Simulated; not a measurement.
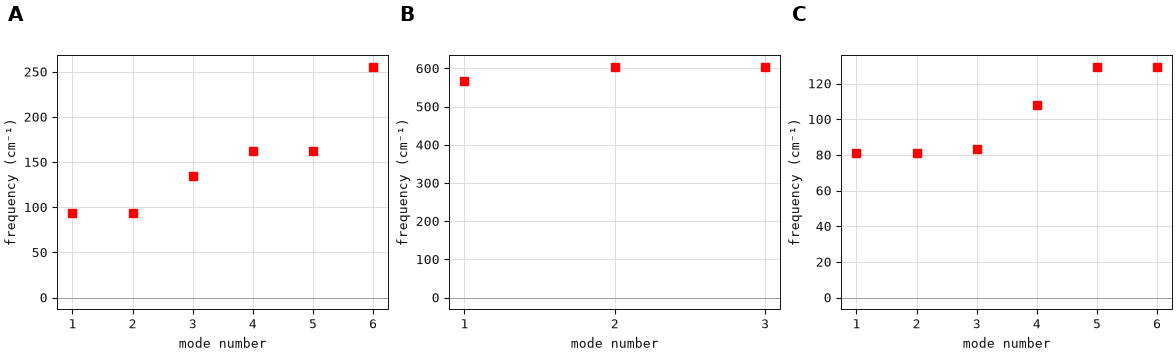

Each panel shows the zone-centre optical phonon frequencies (the three acoustic modes are left out) for one of these solids: Te, P3_121 (No. 152), 35.1 Å³/atom; TiTe₂, P-3m1 (No. 164), 28.3 Å³/atom; WC, P-6m2 (No. 187), 10.5 Å³/atom.

Computed with an electronic-structure code: harmonic phonon frequencies at the zone centre with atoms at rest in the given cell, without the long-range term of polar modes, the three translations left out, imaginary frequencies are negative; plane waves with PAW datasets, Γ-centred k mesh. Level: PBE, no spin polarisation.

> Which panel belongs to which solid?

A is TiTe₂ (modes from 93.7 to 255.3 cm⁻¹); B is WC (modes from 565.8 to 603.8 cm⁻¹); C is Te (modes from 81.3 to 129.3 cm⁻¹).

For Te, limits of the calculation: a crossing between the sampled k points may be missed.

For TiTe₂, limits of the calculation: metal sensitive to the k mesh; weakly bound, no dispersion correction.

For WC, limits of the calculation: metal sensitive to the k mesh.

Timing: 3 timed runs behind this (PBE phonon) took 2.3 to 9.3 min of wall time each, on one thread of Intel Xeon Platinum 8259CL (Skylake/Cascade Lake) or Intel Xeon Platinum 8375C (Ice Lake). The hosts were shared, and the program was a development build.
